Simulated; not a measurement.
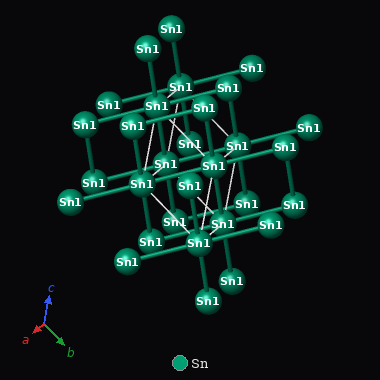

The system is Sn (I4/mmm, No. 139; 1 atom in the cell); the picture shows the reference structure. 
- The cell is strained homogeneously, by one strain along x and y and another along z, with fractional coordinates fixed (x along [1 0 0], z along [0 0 1] of the conventional cell).
- Coordinates scanned: (1) strain along x and y; (2) strain along z.
- Grid: 5 × 5 points. At 1 point there is no value.
- Energies: meV/atom, counted from the unstrained cell.
- The reference cell is the one listed in the database, not relaxed at this level.
- The calculation used DFT PBEsol, scalar-relativistic, plane waves, PAW. Settings: cutoff 420 eV, k-mesh 20×20×20, gaussian smearing 0.15 eV, no spin polarisation.

Its coordinates:

```xyz
1
Lattice="-1.5908 1.5908 2.9156 1.5908 -1.5908 2.9156 1.5908 1.5908 -2.9156" Properties=species:S:1:pos:R:3 pbc="T T T"
Sn    0.0000    0.0000    0.0000
```

Range: strain along x and y from −3.0 to 3.0 %; strain along z from −3.0 to 3.0 %.

Q: What landscape does the calculation give?

A: The lowest grid point is at strain along x and y = −1.5 %, strain along z = −3.0 %, −38 meV/atom from the unstrained cell. It lies at the edge of the scanned range, so the true minimum may lie outside. The highest grid point, strain along x and y = 3.0 %, strain along z = 3.0 %, lies 130 meV/atom above the lowest.

| strain along z ↓, strain along x and y → | −3.0 | −1.5 | 0.0 | 1.5 | 3.0 |
| --- | --- | --- | --- | --- | --- |
| 3.0 | 5 | 15 | 34 | 60 | 92 |
| 1.5 | −8 | 0 | 16 | – | 71 |
| 0.0 | −19 | −14 | 0 | 22 | 51 |
| −1.5 | −29 | −27 | −15 | 5 | 32 |
| −3.0 | −37 | −38 | −28 | −11 | 13 |

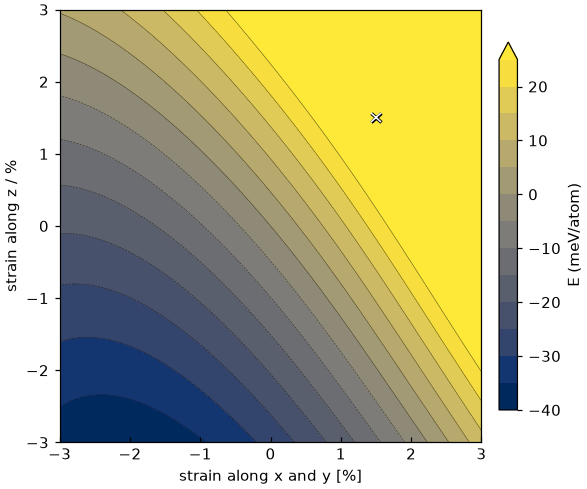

In the figure: filled contours, crosses at grid points without a value, one colour for all values above the top of the scale. Between grid points the surface is interpolated.
